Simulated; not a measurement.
Si

```
CELL_PARAMETERS angstrom
3.94350 2.27678 0.00000
-1.31450 2.27678 0.00000
-0.98588 -0.56920 9.97520
ATOMIC_POSITIONS crystal
Si 0.59375 0.50000 0.87500
Si 0.09375 0.00000 0.87500
Si 0.90625 0.00000 0.12500
Si 0.40625 0.50000 0.12500
Si 0.96875 0.00000 0.37500
Si 0.46875 0.50000 0.37500
Si 0.53125 0.50000 0.62500
Si 0.03125 0.00000 0.62500
```

Space group C2/m; a cell that goes back to a database of computed crystals (as listed there, or changed since), not necessarily the ambient phase.

These are results of DFT r2SCAN, scalar-relativistic, plane waves, PAW, not measurements.

The density is the valence pseudo-density of a PAW calculation; it isn't the true density close to the nuclei.

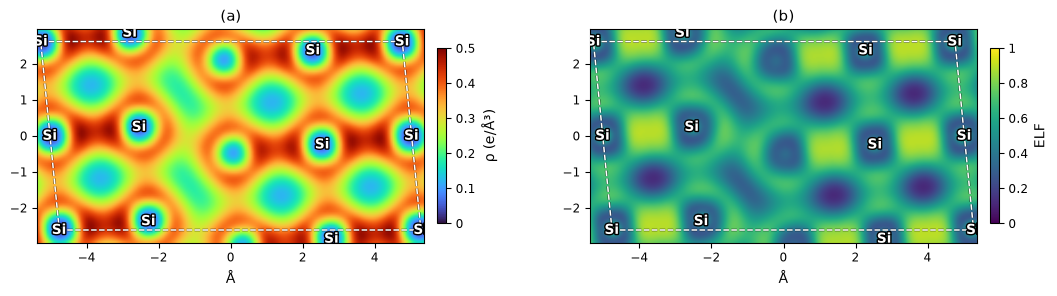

Figure 1. (a) valence electron density; (b) electron localisation function on the (110) plane of the conventional cell.

Question: Read the bonding off the picture.

Answer: Atoms in the plane: Si. Atoms just off the plane (Si, 0.3 Å away) can leave unmarked features too. Si–Si (2.49 Å): ρ is about 0.45 e/Å³ halfway; the ELF peaks at about 0.90 between the atoms. Between the atoms the lowest density in this plane is 0.12 e/Å³.

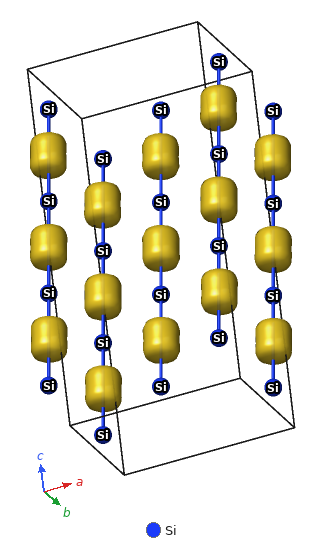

Figure 2. Isosurface of the ELF at 0.8 (yellow), seen at an oblique angle. Only the valence region is drawn (cores and ρ < 0.01 e/Å³ removed). Sticks mark near contacts.

Question: What do the ELF domains correspond to?

Answer: The ELF exceeds this value in six regions between bonded Si–Si atoms, counted in one cell of 8 atoms. Any copies at cell faces, edges or corners count once.

Question: Does the calculation make it a metal, or give it a gap?

Answer: It is gapless in this calculation (a metal or semimetal).

Run time: the r2SCAN single point behind this (4 atoms in its input) needed 34 s of wall time on 2 threads of AMD EPYC 9R45 (Zen 5), with a peak memory of 1.4 GiB. Launch command: `dft run input.yaml --threads 2 --pin off --max-ram 5120MiB --backend cpu --events-out ev --progress --plain --runs-dir out`. The host was shared with other jobs. The program was a development build.
